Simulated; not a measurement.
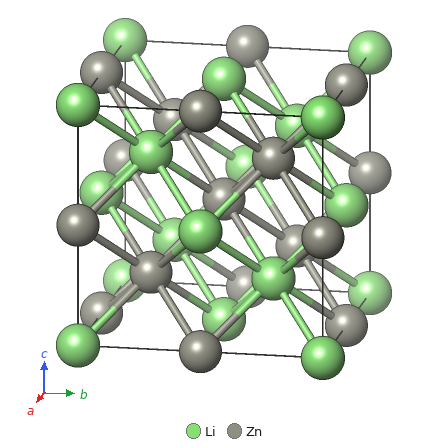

System: LiZn, space group Fd-3m (No. 227). The picture shows the conventional cell.

The given structure:
```yaml
crystal:
  lattice:
    - [0.00000, 3.11100, 3.11100]
    - [3.11100, 0.00000, 3.11100]
    - [3.11100, 3.11100, 0.00000]
  atoms:
    - { symbol: Li, position: [0.50000, 0.50000, 0.50000] }
    - { symbol: Li, position: [0.75000, 0.75000, 0.75000] }
    - { symbol: Zn, position: [0.00000, 0.00000, 0.00000] }
    - { symbol: Zn, position: [0.25000, 0.25000, 0.25000] }
```

Calculation: volume and cell lengths of one structure relaxed by several density functionals; plane waves with PAW datasets, Γ-centred k mesh. All runs: no spin polarisation.

- occupations: Gaussian
- smearing width: 0.1 eV

The space group named is that of the starting cell.

Predict the volume by functional. The cases: PBEsol; PBE; PBE+D3(BJ).

PBE+D3(BJ) gives 13.45 Å³/atom, PBEsol 13.87 Å³/atom and PBE 14.61 Å³/atom.

| functional | volume (Å³/atom) |
| --- | --- |
| PBEsol | 13.87 |
| PBE | 14.61 |
| PBE+D3(BJ) | 13.45 |

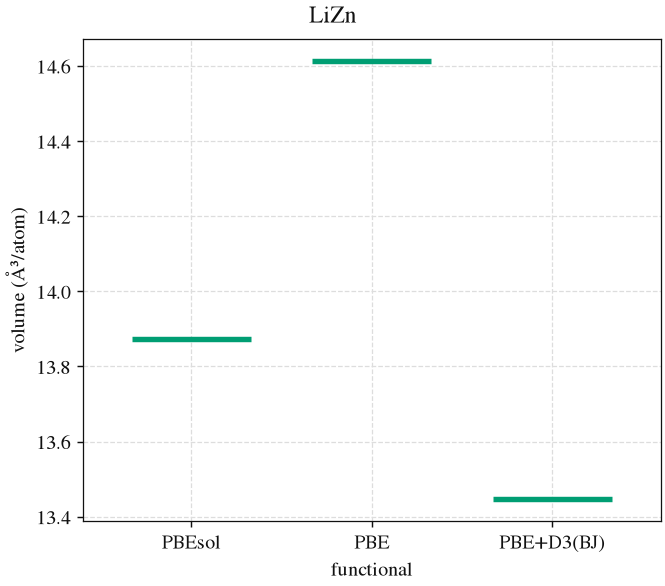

Wall-clock times with 4 atoms in the input, where recorded: PBE cell relaxation, 16 s; PBE+D3(BJ) cell relaxation, 18 s; PBEsol cell relaxation, 23 s. They ran on one thread of Intel Xeon Platinum 8375C (Ice Lake). The times give a sense of scale, and aren't a controlled comparison. The hosts were shared, so the times are rough. The program was a development build.
